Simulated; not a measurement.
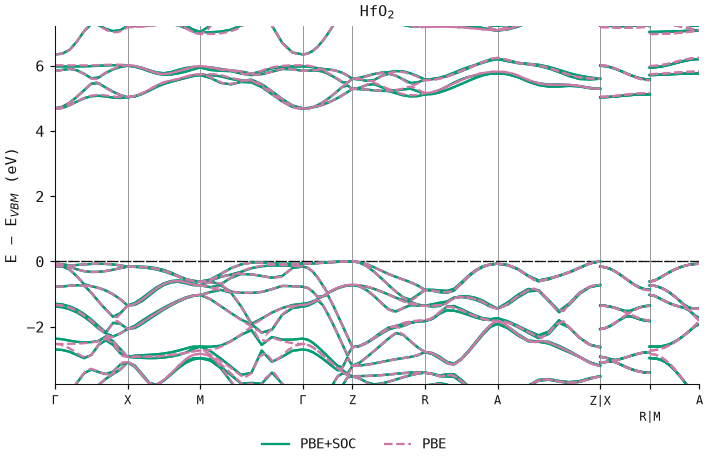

Band structures of HfO$_{2}$, space group P4_2/nmc (No. 137), 6 atoms in the cell, by two methods on the same cell. Each is counted from its own valence-band top.

Question: What changes from one method to the other?

Answer: The gap hardly changes: PBE+SOC gives a gap of 4.67 eV along the path and PBE gives a gap of 4.67 eV along the path.

Settings. PBE+SOC: DFT PBE, spin-orbit coupling, plane waves, PAW, 6×6×4 k mesh, 420 eV cutoff, Gaussian smearing of 0.02 eV. PBE: DFT PBE, scalar-relativistic, plane waves, PAW, no spin polarisation, 6×6×4 k mesh, 420 eV cutoff, Gaussian smearing of 0.02 eV.

Of two timed runs behind this, the shorter needed 69 s of wall time and the longer 80 s, on 1 to 2 threads of Arm Neoverse V2 or Intel Xeon Platinum 8375C (Ice Lake). Shared hosts; development build.
